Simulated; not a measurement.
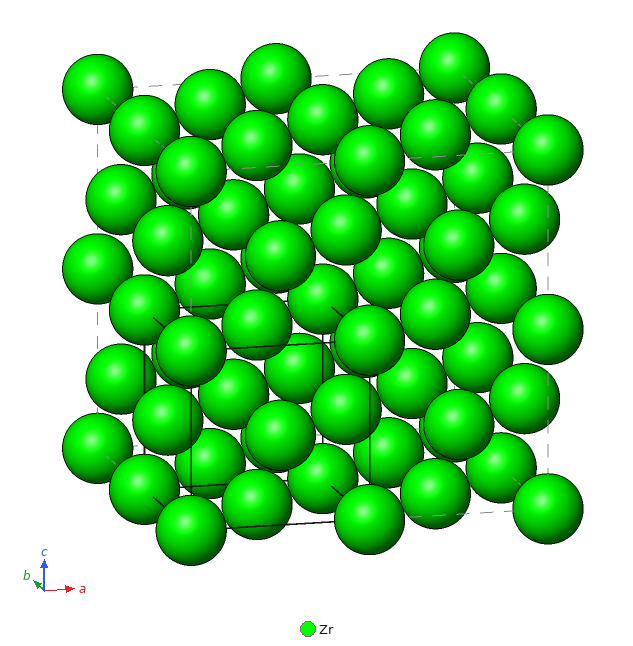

This spheres-only model is shown slightly off an axis. The solid frame is a single conventional unit cell within a 2×2×2 block.

Zr, space group Fm-3m (No. 225), a = 4.53 Å, b = 4.53 Å, c = 4.53 Å, α = 90.00°, β = 90.00°, γ = 90.00°.

Computed with an electronic-structure code, DFT LDA, scalar-relativistic, plane waves, PAW. Settings: plane-wave cutoff 420 eV, k-points about 0.15 Å⁻¹ apart, Gaussian smearing of 0.1 eV, no spin polarisation.

Question: Does it come out as a metal, or with a gap?

Answer: No gap: in this calculation bands cross the Fermi level.

Question: What pressure does the calculation give for this cell?

Answer: The computed pressure is -6.7 GPa (stretched: it would shrink).

Starting structure: a structure as deposited in the Crystallography Open Database. The cell was then strained or its atoms displaced on purpose. The program was used for an electronic-structure calculation on it.

At this level of theory the cell isn't at rest (stretched, at -7 GPa), so its distances can differ from those at equilibrium, the more so the softer the solid.

The LDA single point behind this took 4.5 s on one thread (processor not recorded). The command was `dft run input.yaml --threads 1 --pin off --max-ram 1331MiB --backend cpu --events-out ev --progress --plain --runs-dir out`. The program was a development build.
